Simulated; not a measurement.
# Energy of MgS along a strain of the cell

System: MgS (Fmmm, 2 atoms in the cell).
Method: DFT LDA, scalar-relativistic, plane waves, PAW, no spin polarisation.

The 8 runs differ only in the geometry, by a strain of the cell at fixed fractional positions. Against run 4, the strain is εxx = −0.89 η and εyy = η. The structure derives from an entry of the Crystallography Open Database.

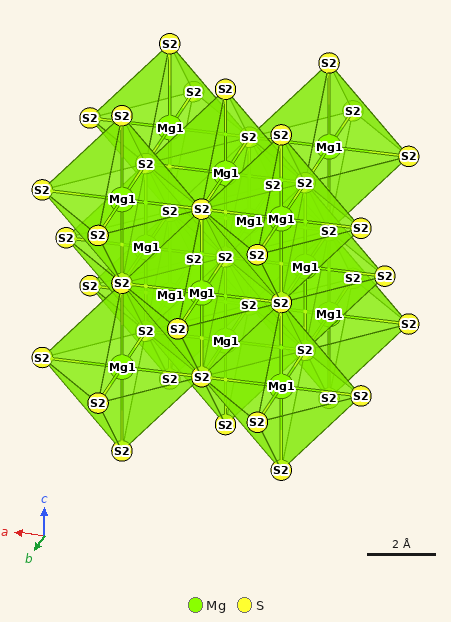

Figure 1. The structure of run 4 (polyhedral view of the cell 4 times as large as that of the calculation, set on its symmetry axes, seen at an oblique angle; polyhedra are completed across the faces of the cell; atoms are numbered from 1 in the order of the input).

### Input of run 4
```yaml
crystal:
  lattice:
    - [0.0, 2.45543727, 2.60165]
    - [2.74786273, 0.0, 2.60165]
    - [2.74786273, 2.45543727, 0.0]
  atoms:
    - { symbol: Mg, position: [0.0, 0.0, 0.0] }
    - { symbol: S, position: [0.5, 0.5, 0.5] }
basis:
  ecutwfc: 420
kpoints:
  mp_grid: { grid: [8, 8, 8] }
hamiltonian:
  xc: lda
scf:
  occupations: { method: gaussian, width: 0.05 }
output:
  forces: true
  stress: true
  eigenvalues: true
```

Lattice vectors (Å) and fractional positions of run 4:
```
   0.000000    2.455437    2.601650
   2.747863    0.000000    2.601650
   2.747863    2.455437    0.000000
Mg  0.000000  0.000000  0.000000
S   0.500000  0.500000  0.500000
```

Run 3 differs from it as follows:
```diff
-    - [0.0, 2.45543727, 2.60165]
-    - [2.74786273, 0.0, 2.60165]
-    - [2.74786273, 2.45543727, 0.0]
+    - [0.0, 2.357875395, 2.60165]
+    - [2.845424605, 0.0, 2.60165]
+    - [2.845424605, 2.357875395, 0.0]
```

### Results, with one run withheld

| run | strain parameter η (%) | free energy per atom, from the lowest run given (meV) | pressure (GPa) | gap on the mesh (eV) |
| --- | --- | --- | --- | --- |
| 1 | −7.9466 | 219.50 | 6.93 | 2.34 |
| 2 | −5.9652 | 150.36 | 4.03 | 2.25 |
| 3 | −3.9733 | ? | ? | ? |
| 4 | 0.0000 | 29.85 | −1.55 | 2.19 |
| 5 | 1.9814 | 10.93 | −2.52 | 2.27 |
| 6 | 3.9733 | 0.00 | −3.09 | 2.40 |
| 7 | 13.9013 | 58.19 | −0.16 | 2.16 |
| 8 | 21.8478 | 309.43 | 10.48 | 2.39 |

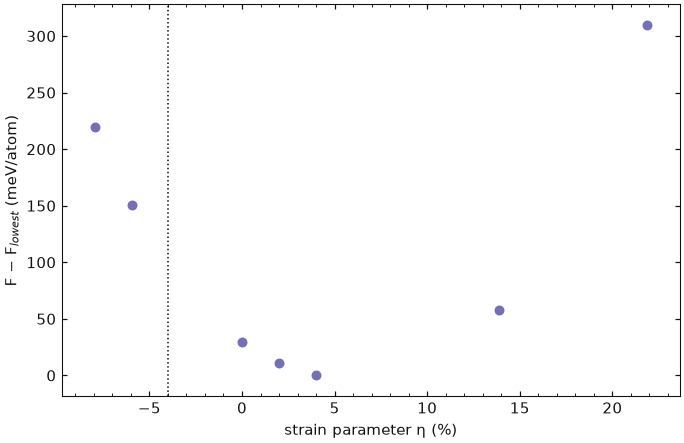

Figure 2. Free energy per atom of the runs given; the dotted line marks run 3.

Estimate the energy of run 3 from the others.

A cubic polynomial in the coordinate, fitted to the 7 runs given, misses them by at most 6.94 meV per atom. With x = η − 3.9703, it reads F = −6.1317 − 5.474 x + 1.1711 x² + 0.0066851 x³ (meV per atom). At run 3 it gives 107.90 meV per atom, and the run itself gives 97.43. The fit has its minimum at η = 6.2624 %. The gap on the mesh lies between 2.16 eV (run 7) and 2.40 eV (run 6); run 3 has 2.18 eV. These are gaps of this functional on this mesh, which can miss the band edges; they aren't the measured gap.

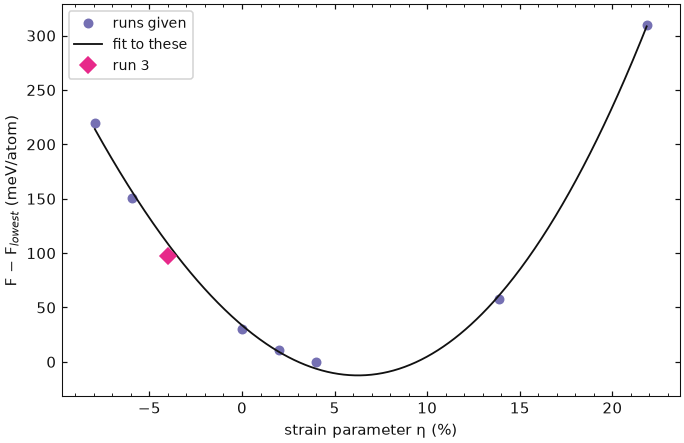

Figure 3. The fit and the withheld run.

### Output, shortened to warnings, some set-up lines, iterations and results (run 3)
```
Basis set: ecut = 420 eV, 671 PW (Γ)
Symmetry: 8 space group operations
k-points: 95 of 512
Initial density: superposition of atomic densities (neutral atoms: chi_scale 0, normalization atom), corrected by the library's trained network
[...]
SCF iter   1: F=—  HF=-2773.968289 eV  |F-HF|=—  |Δ(HF+E_count)|=         —  Δρ=6.90e-3  dr2=1.02e-2  ethr=1.77e-3  ⟨swp⟩=5.9  Hψ=6889  notcnv=0
SCF iter   2: F=—  HF=-2773.961538 eV  |F-HF|=—  |Δ(HF+E_count)|=   6.75e-3  Δρ=2.62e-3  dr2=1.29e-3  ethr=6.36e-5  ⟨swp⟩=2.7  Hψ=2815  notcnv=0
SCF iter   3: F=—  HF=-2773.960910 eV  |F-HF|=—  |Δ(HF+E_count)|=   6.29e-4  Δρ=4.34e-4  dr2=3.25e-5  ethr=8.07e-6  ⟨swp⟩=2.0  Hψ=1497  notcnv=0
SCF iter   4: F=—  HF=-2773.960897 eV  |F-HF|=—  |Δ(HF+E_count)|=   1.28e-5  Δρ=4.32e-5  dr2=7.89e-7  ethr=2.03e-7  ⟨swp⟩=2.1  Hψ=1468  notcnv=0
SCF iter   5: F=-2773.960897 eV  HF=-2773.960897 eV  |F-HF|=7.07e-8  |Δ(HF+E_count)|=   2.64e-7  Δρ=1.36e-5  dr2=8.35e-8  ethr=4.93e-9  ⟨swp⟩=2.0  Hψ=1520  notcnv=0
SCF iter   6: F=-2773.960897 eV  HF=-2773.960897 eV  |F-HF|=2.56e-10  |Δ(HF+E_count)|=   3.18e-8  Δρ=2.57e-6  dr2=1.11e-9  ethr=5.22e-10  ⟨swp⟩=2.4  Hψ=3810  notcnv=0
SCF 1 converged in 6 iterations: F = -2773.960897 eV  dr2 = 1.11e-9
SCF converged after 6 iterations
Free energy (F): -2773.960897 eV
Harris-Foulkes:  -2773.960897 eV  (|F-HF|=2.56e-10)
Internal energy: -2773.960897 eV  (E = F + TS)
E sigma→0 (E₀):  -2773.960897 eV
Fermi energy:    7.577930 eV
--- Per-component energies (eV) ---
  E_band       = -332.156125
  E_kinetic    = 186.833797
  E_local      = -1679.718823  (includes V_loc(G=0)·N_el)
  E_nonlocal   = 125.404693
  E_hartree    = 598.705654
  E_xc         = -127.067842
  E_vxc        = -127.787384  (∫ρ·V_xc dr)
  E_paw        = -840.207549  (= ΣΔE_a)
  E_vpaw       = -34.300332  (= ΣTr[D̂ρ^β])
  E_aug_tail   = 0.000000  (compensation charges beyond the density's cutoff)
  E_ewald      = -1038.214503
  E_core_change = 0.303677  (= ΣΔE_core)
  E_smearing   = -0.000000  (= −TS)
  E_closure    = 0.000000  (closes the sum)
  Σ components = -2773.960897   (vs F -2773.960897, Δ=0.00e0)
--- Forces (eV/Å), atoms counted from 1 ---
  atom   1  Mg     0.00000000    -0.00000000     0.00000000
  atom   2  S     -0.00000000     0.00000000     0.00000000
  max |Σ_I F_I| component: 4.84e-30 eV/Å
--- Stress (GPa, compression-positive) ---
       -7.494584       0.000000      -0.000000
        0.000000      14.021449      -0.000000
       -0.000000      -0.000000      -1.494813
  P = ⅓ Tr σ = 1.6774 GPa (16.774 kbar)
```

Cost: 8 timed runs behind this (LDA single point; inputs of 2 atoms) took 1.4 to 1.5 s of wall time each (median 1.4 s), on one thread (processor not recorded). The program was a development build.
